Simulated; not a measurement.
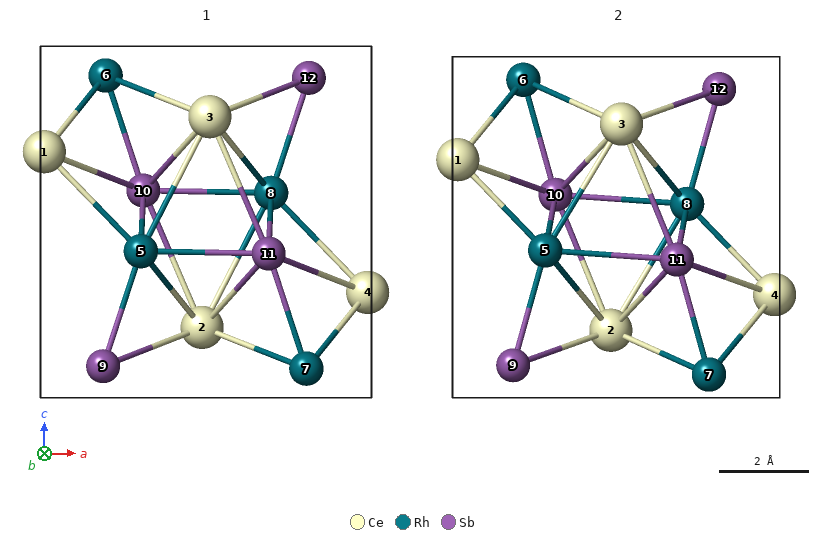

Two geometries of solid CeSbRh (set up in Pnma), drawn at one scale. One is the start of a relaxation, the other its converged end. A ball-and-stick model of the cell of the calculation, seen along the b axis.

Level of theory: DFT, PAW plane waves, r2SCAN. Set-up: plane-wave cutoff 500 eV; k-point mesh 3 × 5 × 3; occupations fermi dirac; smearing width 0.1 eV; no spin polarisation; cell and atoms relaxed; at most 60 steps.

> Which geometry has the lower energy?

Structure 2 is the relaxed one. The start goes back to a measured structure. The largest moves relative to the cell, 0.19 Å, are those of Rh5, Rh6, Rh7 and Rh8. Rh7 goes along [−3 0 −2]. Largest moves by element: Rh 0.19 Å, Sb 0.05 Å, Ce 0.04 Å. The drawn cell changes as follows: a 7.460 → 7.378 Å (−1.1 %), b 4.648 → 4.694 Å (+1.0 %), c 7.917 → 7.687 Å (−2.9 %); the volume changes by −3.0 %. Near-neighbour distances that change, for instance: Ce1–Rh5 3.123 → 2.839 Å, Ce1–Rh6 3.203 → 3.306 Å, Rh5–Sb11 2.880 → 2.973 Å, Ce1–Rh7 3.406 → 3.324 Å. The space group stays Pnma (No. 62). Over 7 accepted moves (9 points after the start) the energy falls by 15.9 meV per atom. The largest force component goes from 0.23 to 0.0013 eV/Å. The pressure goes from −3.52 to 0.01 GPa. The line search rejected the trial step at point 1 of the run, counted from 0. At 1 point the geometry stayed and the basis and grid were re-selected for the new cell (energy shift of 0.1 meV per atom at most each time).

Limits of the set-up: 4f states are treated without a Hubbard U.

Run time: the run behind this (12 atoms in its input) took 10 min on 2 threads of Intel Xeon Platinum 8259CL (Skylake/Cascade Lake). Command: `dft run input.yaml --threads 2 --pin off --max-ram 3584MiB --backend cpu --events-out ev --progress --plain --runs-dir out`. The host was shared, so the time is rough. The program was a development build.
